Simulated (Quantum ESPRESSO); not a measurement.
## Energy of Mn along an even scaling of the cell

System: Mn (P6₃/mmc, 2 atoms in the cell).
Method: Kohn-Sham DFT of a periodic cell, PBEsol, GBRV 1.5 PBEsol, spin-polarised (Quantum ESPRESSO 7.5).

The 7 runs differ only in the geometry, by an even scaling of the cell at fixed fractional positions. The structure derives from a Materials Project entry.

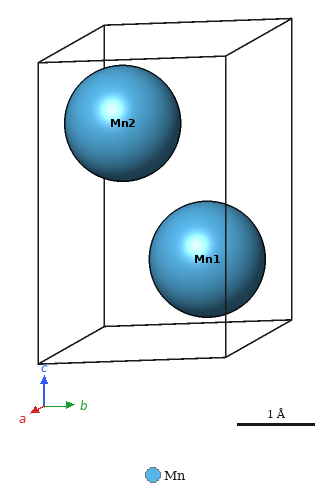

Figure 1. The structure of run 4 (spheres-only view of the cell of the calculation, seen slightly off an axis; atoms are numbered from 1 in the order of the input). An atom can appear more than once, as a periodic image.

## The input of run 4
```
&CONTROL
  calculation = 'scf'
  prefix = 'pwscf'
  outdir = './tmp'
  pseudo_dir = './pseudo'
  tprnfor = .true.
  tstress = .true.
  disk_io = 'low'
/
&SYSTEM
  ibrav = 0
  celldm(1) = 8
  nat = 2
  ntyp = 1
  ecutwfc = 45
  ecutrho = 360
  nbnd = 25
  occupations = 'smearing'
  smearing = 'fd'
  degauss = 0.00367493
  nspin = 2
  starting_magnetization(1) = 0.2667
/
&ELECTRONS
  conv_thr = 4d-10
  electron_maxstep = 120
  mixing_beta = 0.3
/
ATOMIC_SPECIES
Mn    54.9380 mn_pbesol_v1.5.uspp.F.UPF
CELL_PARAMETERS alat
  0.5866762871038   0.0000000000000   0.0000000000000
 -0.2933381435637   0.5080765684405   0.0000000000000
  0.0000000000000   0.0000000000000   0.9510507342922
ATOMIC_POSITIONS crystal
Mn     0.3333333333    0.6666666667    0.2500000000
Mn     0.6666666667    0.3333333333    0.7500000000
K_POINTS automatic
12 12 7 0 0 0
```

## File pp_density.in of run 4
```
&INPUTPP
  prefix = 'pwscf'
  outdir = './tmp'
  filplot = 'density.dat'
  plot_num = 0
/
&PLOT
  nfile = 1
  filepp(1) = 'density.dat'
  iflag = 3
  output_format = 6
  fileout = 'density.cube'
/
```

## File pp_potential.in of run 4
```
&INPUTPP
  prefix = 'pwscf'
  outdir = './tmp'
  filplot = 'potential.dat'
  plot_num = 11
/
&PLOT
  nfile = 1
  filepp(1) = 'potential.dat'
  iflag = 3
  output_format = 6
  fileout = 'potential.cube'
/
```

## File pp_spin.in of run 4
```
&INPUTPP
  prefix = 'pwscf'
  outdir = './tmp'
  filplot = 'spin.dat'
  plot_num = 6
/
&PLOT
  nfile = 1
  filepp(1) = 'spin.dat'
  iflag = 3
  output_format = 6
  fileout = 'spin.cube'
/
```

Command:
```bash
OMP_NUM_THREADS=1 mpirun -n 2 pw.x -nk 2 -in pw.in > pw.out
OMP_NUM_THREADS=1 mpirun -n 1 pp.x -in pp_density.in > pp_density.out
OMP_NUM_THREADS=1 mpirun -n 1 pp.x -in pp_potential.in > pp_potential.out
OMP_NUM_THREADS=1 mpirun -n 1 pp.x -in pp_spin.in > pp_spin.out
```

Lattice vectors (Å) and fractional positions of run 4:
```
   2.483646    0.000000    0.000000
  -1.241823    2.150900    0.000000
   0.000000    0.000000    4.026195
Mn  0.333333  0.666667  0.250000
Mn  0.666667  0.333333  0.750000
```

Run 5 has the same physical settings and fractional positions; its lattice vectors (Å) are:
```
   2.500094    0.000000    0.000000
  -1.250047    2.165145    0.000000
   0.000000    0.000000    4.052859
```

## Results, with one run withheld

```tsv
run	volume per atom (Å³)	free energy per atom, from the lowest run given (meV)	pressure (GPa)
1	10.109	4.57	6.51
2	10.324	0.00	−0.32
3	10.539	4.11	−6.43
4	10.754	16.00	−11.89
5	10.969	?	?
6	11.184	59.81	−21.09
7	11.399	90.34	−24.97
```

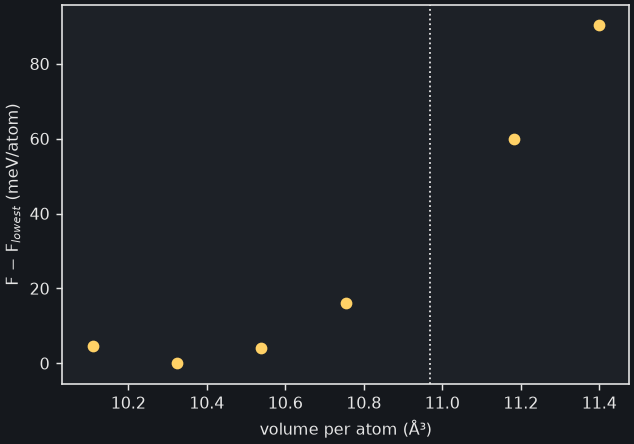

Figure 2. Free energy per atom of the runs given; the dotted line marks run 5.

What should run 5 give?

A cubic polynomial in V^(−2/3) (the Birch–Murnaghan form), fitted to the 6 runs given, misses them by at most 0.01 meV per atom. With x = V^(−2/3) − 0.20591 Å⁻², it reads F = 12.488 − 5002.4 x + 4.981e+05 x² + 5.4489e+05 x³ (meV per atom). At run 5 it gives 34.81 meV per atom, and the run itself gives 34.81. The slope of the fit gives a pressure −dF/dV of −16.41 GPa there, and the run prints −16.76 GPa. The two needn't agree exactly: the fit is approximate, and the printed stress carries an error of its own. The fit has its minimum at 10.326 Å³ per atom, where V d²F/dV² gives 311 GPa. Cell shape and fractional positions are held, so this is the stiffness under even scaling; the relaxed bulk modulus wasn't computed.

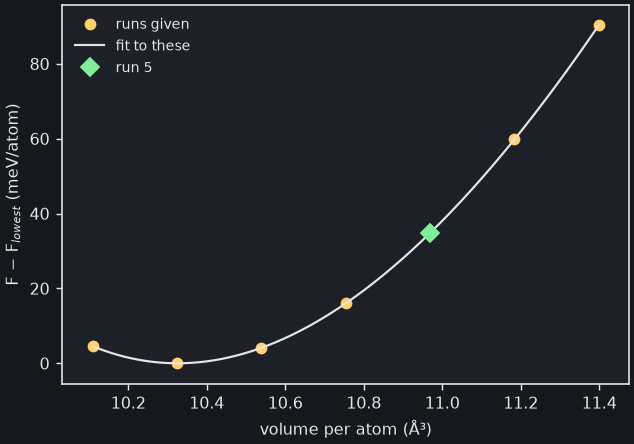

Figure 3. The fit and the withheld run.

## Some lines of the output (run 5)
```
[...]
     total energy              =    -422.13883842 Ry
     total energy              =    -422.14457976 Ry
     total energy              =    -422.15501113 Ry
     total energy              =    -422.15499010 Ry
     total energy              =    -422.15503818 Ry
     total energy              =    -422.15504030 Ry
     total energy              =    -422.15504741 Ry
     total energy              =    -422.15504771 Ry
     total energy              =    -422.15504772 Ry
     the Fermi energy is    19.3744 ev
!    total energy              =    -422.15504772 Ry
     The total energy is F=E-TS. E is the sum of the following terms:
     Computing stress (Cartesian axis) and pressure
          total   stress  (Ry/bohr**3)                   (kbar)     P=     -167.57
```

Timing: 7 timed runs behind this (PBEsol single point; inputs of 2 atoms) took 22 to 47 s of wall time each (median 44 s), on 2 MPI ranks of Arm Neoverse V1. The hosts were shared with other jobs.
